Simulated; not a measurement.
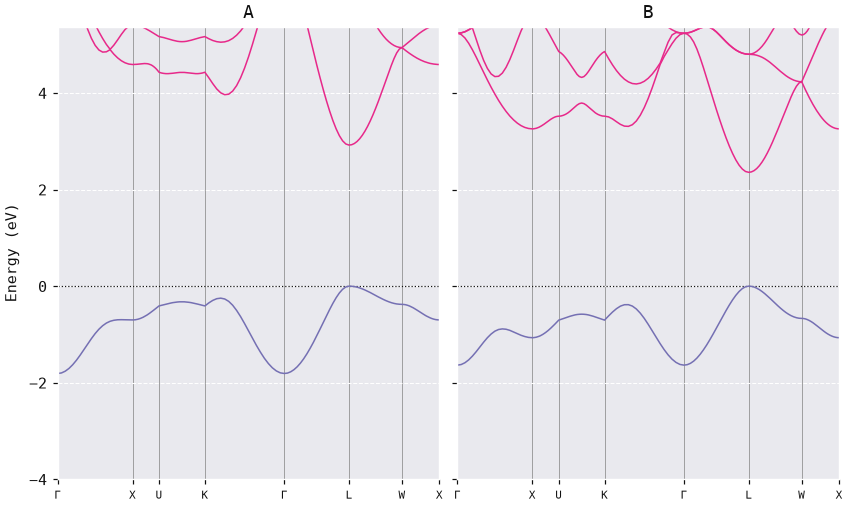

Band structures of two compounds with space group Fm-3m and 2 atoms in the cell that differ in one element, each in its own cell. Zero is the valence-band top, or the Fermi level for a metal. DFT with PBE, PAW plane waves, no spin polarisation.

> Which panel is which compound? They are RbH and CsH.

A is RbH; B is CsH. Gaps along the path: RbH 2.92 eV (direct), at 27.8 Å³ per atom; CsH 2.36 eV (direct), at 33.3 Å³ per atom. Going from Rb to the heavier Cs narrows the gap by 0.56 eV.

Time and hardware: of two timed runs behind this (inputs of 2 atoms), the shorter needed 8.9 s of wall time and the longer 11 s, on one thread of Arm Neoverse V1. The hosts were shared with other jobs. The program was a development build.
